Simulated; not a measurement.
System: LiNbO$_{2}$, space group P6_3/mmc, 8 atoms in the cell.

```yaml
crystal:
  lattice:
    - [2.91714, 0.00000, 0.00000]
    - [-1.45857, 2.52632, 0.00000]
    - [0.00000, 0.00000, 10.44518]
  atoms:
    - { symbol: Li, position: [0.00000, 0.00000, 0.00000] }
    - { symbol: Li, position: [0.00000, 0.00000, 0.50000] }
    - { symbol: Nb, position: [0.33330, 0.66670, 0.75000] }
    - { symbol: Nb, position: [0.66660, 0.33330, 0.25000] }
    - { symbol: O, position: [0.33330, 0.66670, 0.12850] }
    - { symbol: O, position: [0.66660, 0.33330, 0.62850] }
    - { symbol: O, position: [0.33330, 0.66670, 0.37150] }
    - { symbol: O, position: [0.66670, 0.33340, 0.87150] }
```

Level of theory: DFT with PBEsol, PAW plane waves, no spin polarisation, 10×10×3 k mesh, 420 eV cutoff, cold smearing of 0.11 eV.

What will the band structure look like? The path is Γ–M–K–Γ–A–L–H–A–L–M–H.

A semiconductor. The gap along this path is 1.59 eV, from the valence-band top at Γ to the conduction-band bottom at K; the smallest direct gap, at Γ, is only slightly larger at 1.63 eV. The top valence level at Γ is a single band, not degenerate (spin aside). The direct gaps are 3.53 eV at M, 1.63 eV at Γ and 2.52 eV at K.

The atoms aren't at rest in this cell (largest force 1.0 eV/Å), so the relaxed material can differ.

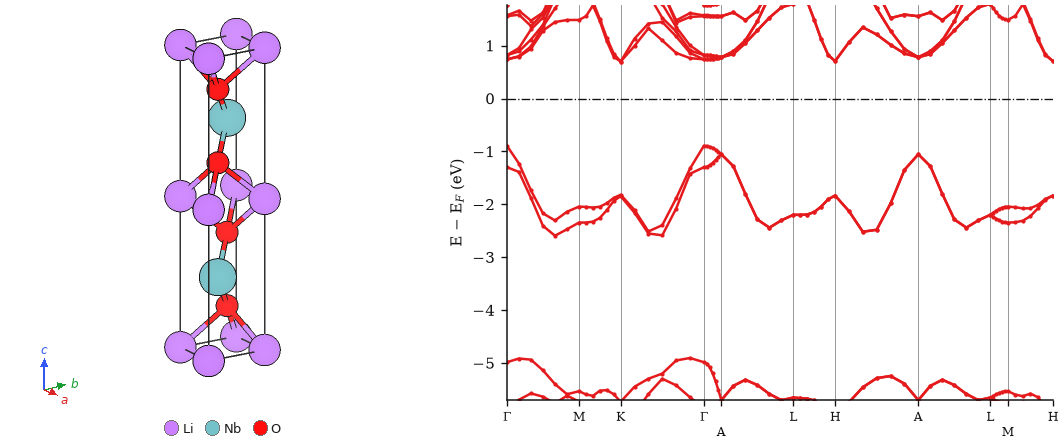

Band structure, beside the structure. Energies are counted from the Fermi level. The path runs straight from each named point to the next. The path has few k points, so lines between them are rough.

The run behind this (8 atoms in its input) took 90 s on one thread (processor not recorded). The program was a development build.
